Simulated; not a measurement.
GaSb: several calculations on one system

Part 1: Relaxation

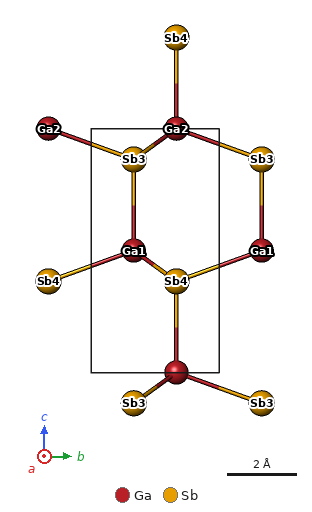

A crystal of GaSb (set up in P6_3mc), before the relaxation. The picture is a ball-and-stick view of the cell of the calculation, seen along the a axis.

Level of theory: DFT PBE, scalar-relativistic, plane waves, PAW.

Input
```yaml
crystal:
  lattice:
    - [4.3205190237, 0.0, 0.0]
    - [-2.1602595118, 3.741679232, 0.0]
    - [0.0, 0.0, 7.13296547]
  atoms:
    - { symbol: Ga, position: [0.66666667, 0.33333333, 0.50068308] }
    - { symbol: Ga, position: [0.33333333, 0.66666667, 0.00068308] }
    - { symbol: Sb, position: [0.66666667, 0.33333333, 0.87421692] }
    - { symbol: Sb, position: [0.33333333, 0.66666667, 0.37421692] }
basis:
  ecutwfc: 420
kpoints:
  mp_grid: { grid: [12, 12, 6] }
hamiltonian:
  xc: pbe
scf:
  occupations: { method: gaussian, width: 0.1 }
output:
  forces: true
  stress: true
  eigenvalues: true
relax:
  adjacent_minimum: "off"
  f_tol: 0.005
  max_steps: 80
  cell: { stress_tol: 0.05 }
```

Run as
```bash
dft run input.yaml --threads 1 --pin off --max-ram 2560MiB --backend cpu --events-out ev --progress --plain --runs-dir out
```

Question: Where does the relaxation end?

Answer: No atom moves by more than 0.005 Å relative to the cell. Cell: a = b 4.321 → 4.380 Å (+1.4 %), c 7.133 → 7.216 Å (+1.2 %). Volume +4.0 %. Some distances before and after: Ga1–Sb3 2.664 → 2.700 Å, Ga1–Sb4 2.653 → 2.687 Å. The space group stays P6_3mc (No. 186). Over 3 accepted moves (4 points after the start) the energy falls by 6.5 meV per atom. Largest force component: 0.01 eV/Å at the start, 0.0011 eV/Å at the end. Pressure: 1.89 GPa at the start and 0.00 GPa at the end. The SCF was repeated once at an unchanged geometry on a basis and grid sized afresh for the cell, which shifted the energy by 0.2 meV per atom at most. The run took 2.7 min on 1 thread of Arm Neoverse V2 (shared host), peak memory 0.49 GiB.

Step by step:

| step | E − E(0), meV/atom | largest force component, eV/Å | pressure, GPa | volume, Å³/atom | note |
| --- | --- | --- | --- | --- | --- |
| 0 | 0.00 | 0.0103 | 1.89 | 28.828 |  |
| 1 | -5.27 | 0.0162 | -0.63 | 30.416 |  |
| 2 | -6.26 | 0.0038 | -0.05 | 30.003 |  |
| 3 | -6.27 | 0.0011 | 0.00 | 29.970 |  |
| 4 | -6.50 | 0.0011 | 0.00 | 29.970 | same geometry, new basis |

After the run, drawn alike:

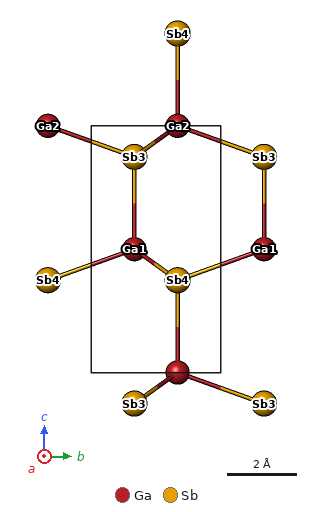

Part 2: Relaxation

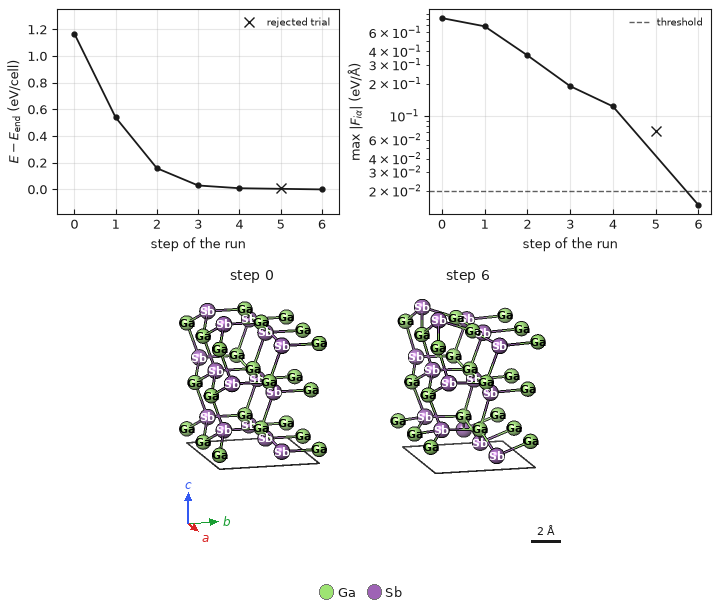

First and last geometry of a relaxation of a slab of composition GaSb (cut from the P6_3mc phase), with the history of the run. A ball-and-stick model of the 2 × 1 repeat of the cell, outlined in the plane, without the vacuum, seen slightly off an axis.

Case: (1 0 0) slab, atoms relaxed. The slab is the (1 0 0) face of GaSb.

The calculation used DFT PBE, scalar-relativistic, plane waves, PAW.

The input:
```yaml
crystal:
  lattice:
    - [4.3798021194, 0.0, 0.0]
    - [0.0, 7.2162039086, 0.0]
    - [0.0, 0.0, 23.8503797642]
  atoms:
    - { symbol: Ga, position: [0.0, 0.9996461943, 0.3144604016] }
    - { symbol: Sb, position: [0.0, 0.6254538057, 0.3144604016] }
    - { symbol: Ga, position: [0.5, 0.4996461943, 0.3674717155] }
    - { symbol: Sb, position: [0.5, 0.1254538057, 0.3674717155] }
    - { symbol: Ga, position: [0.5, 0.9996461943, 0.4734943431] }
    - { symbol: Sb, position: [0.5, 0.6254538057, 0.4734943431] }
    - { symbol: Ga, position: [0.0, 0.4996461943, 0.5265056569] }
    - { symbol: Sb, position: [0.0, 0.1254538057, 0.5265056569] }
    - { symbol: Ga, position: [0.0, 0.9996461943, 0.6325282845] }
    - { symbol: Sb, position: [0.0, 0.6254538057, 0.6325282845] }
    - { symbol: Ga, position: [0.5, 0.4996461943, 0.6855395984] }
    - { symbol: Sb, position: [0.5, 0.1254538057, 0.6855395984] }
basis:
  ecutwfc: 420
kpoints:
  mp_grid: { grid: [8, 5, 1] }
hamiltonian:
  xc: pbe
scf:
  occupations: { method: gaussian, width: 0.1 }
output:
  forces: true
  eigenvalues: true
  write_density: true
  write_potential: true
  elf: true
  volumetric_format: npy
relax:
  adjacent_minimum: "off"
  f_tol: 0.02
  max_steps: 60
efield:
  axis: 3
  dipole_correction: true
  ramp_width: 0.04
```

Launched with:
```bash
dft run input.yaml --threads 1 --pin off --max-ram 2560MiB --backend cpu --events-out ev --progress --plain --runs-dir out
```

Did the run converge, and what did it change?

It converged. The largest moves relative to the layer's centre, 0.69 Å, are those of Ga1 and Ga11. Ga1 goes at 30° to the normal (+c side). Largest moves by element: Ga 0.69 Å, Sb 0.31 Å. The cell stays as it was. Some distances before and after: Ga11–Sb12 2.700 → 2.610 Å, Ga3–Sb4 2.700 → 2.778 Å, Ga7–Sb10 2.687 → 2.731 Å, Ga1–Sb4 2.687 → 2.671 Å. Bond angles that change, for instance: Ga1–Sb2–Ga3 109.7° → 91.8°, Ga7–Sb10–Ga11 109.2° → 93.5°, Sb2–Ga1–Sb4 109.7° → 124.7°. The energy falls by 1.168 eV per cell of the calculation in 5 accepted moves (6 points after the start). The largest force component goes from 0.82 to 0.015 eV/Å. The line search rejected the trial step at point 5 of the run, counted from 0. Cost: 21 min on 1 thread of Arm Neoverse V2, with other jobs on the host, peak memory 1.3 GiB.

Part 3: A change

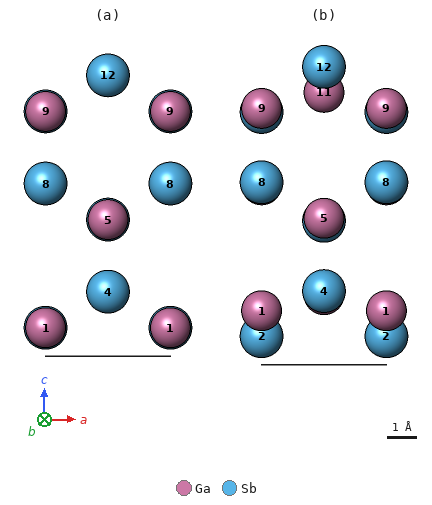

Left: a (1 0 0) slab of GaSb as cut from the relaxed bulk. Right: the same structure after one change, at the same scale. The picture is a spheres-only view of the cell of the calculation, outlined in the plane, without the vacuum, seen along the b axis.

All numbers below come from DFT PBE, scalar-relativistic, plane waves, PAW. (plane-wave cutoff 420 eV; occupations gaussian; smearing width 0.1 eV; no spin polarisation) The k-mesh is chosen for each cell (8×5×9, 8×5×1).

The atoms of the slab are relaxed at the bulk's in-plane cell.

### What does the change do?

The surface energy (mean of the two faces) falls from 0.67 to 0.37 J/m². The top spacing, between the GaSb and GaSb planes, goes from 1.26 to 1.07 Å (−15.1 %), the bottom one (GaSb to GaSb) from 1.26 to 1.07 Å (−15.1 %). The top plane rumples by 0.89 Å. The cell doesn't change. The largest moves relative to the layer's centre, 0.69 Å, are those of Ga atoms. Largest moves by element: Ga 0.69 Å, Sb 0.31 Å. Some distances before and after: Ga–Sb 2.700 → 2.610 to 2.778 Å, Ga–Sb 2.687 → 2.671 to 2.731 Å.
